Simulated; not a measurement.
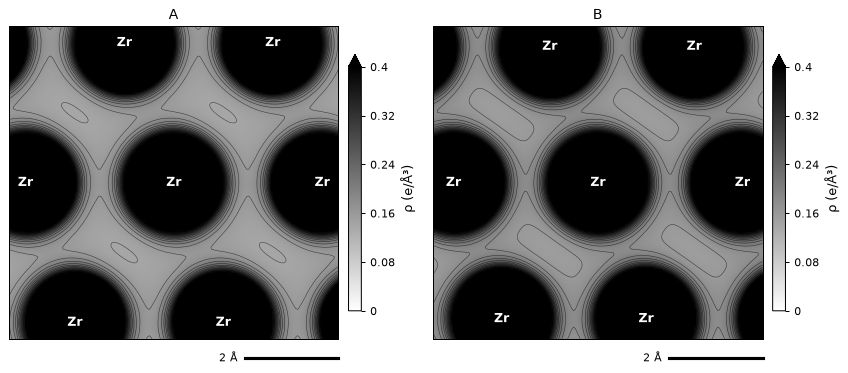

Zr. The valence pseudo-density of two cells that differ in size, on the (100) plane of each (indices in the axes of the calculation cell), at one length scale and on one colour scale: A has 24.7 Å³ an atom and B 22.8.

Method: Kohn-Sham DFT of a periodic cell, RPBE, built-in PAW.

The density is the valence pseudo-density of a PAW calculation; it isn't the true density close to the nuclei.

What does the compression do to the bonding and the properties?

Answer. From the larger cell to the smaller, the shortest Zr–Zr contact goes from 3.18 to 3.09 Å, and the density at its midpoint from 0.16 to 0.18 e/Å³; the pressure goes from −4.0 to 2.1 GPa.

Cost: of two timed runs behind this (RPBE single point), the shorter took 0.59 s of wall time and the longer 0.61 s, on 2 threads of Arm Neoverse V2. The hosts were shared, so the times are rough. The program was a development build.
